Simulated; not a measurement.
System: antifluorite-type Li2Se, space group Fm-3m (No. 225), 3 atoms in the primitive cell; cubic a = 6.005 Å. Run without spin-orbit coupling: PBEsol, all-electron LAPW, 6×6×6 k mesh, Fermi-Dirac smearing of 0.05 eV. Run with it: PBEsol, all-electron LAPW, relativistic spinors, 6×6×6 k mesh, Fermi-Dirac smearing of 0.05 eV. Neither carries moments.

Without spin-orbit coupling the direct gaps are 3.23 eV at Γ and 4.29 eV at X.

What does spin-orbit coupling change near the gap?

The threefold valence top at Γ (six states with spin) splits into a fourfold level on top and a twofold one 0.39 eV below it, the split-off level. The vertical gap goes from 3.23 to 3.11 eV at Γ and from 4.29 to 4.20 eV at X. A third of the splitting is 0.13 eV, which accounts for the change at Γ: the fourfold level rises by about that much. The smallest gap over all k points computed narrows from 2.84 eV (valence top at Γ, conduction bottom at X) to 2.71 eV.

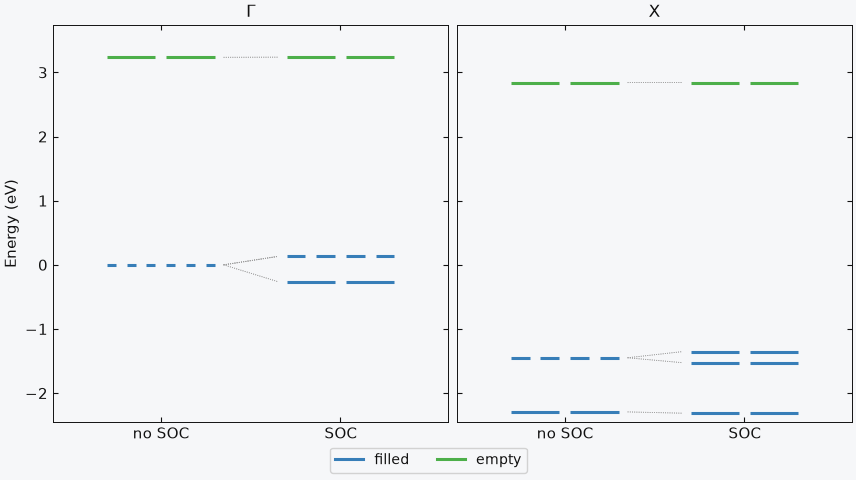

Levels at Γ and X, each bar one state with spin counted. Zero is the valence top without spin-orbit coupling, and the two sets are aligned on the mean of the six top valence states at Γ.

LDA, GGA and most meta-GGA functionals understate gaps.

Wall-clock times with 3 atoms in the input: PBEsol band structure, 1.2 s; PBEsol band structure with spin-orbit coupling, 6.1 s. They ran on 2 threads of Intel Xeon 6975P-C (Granite Rapids). Each time covers all that its run computed. The hosts were shared with other jobs. The program was a development build.
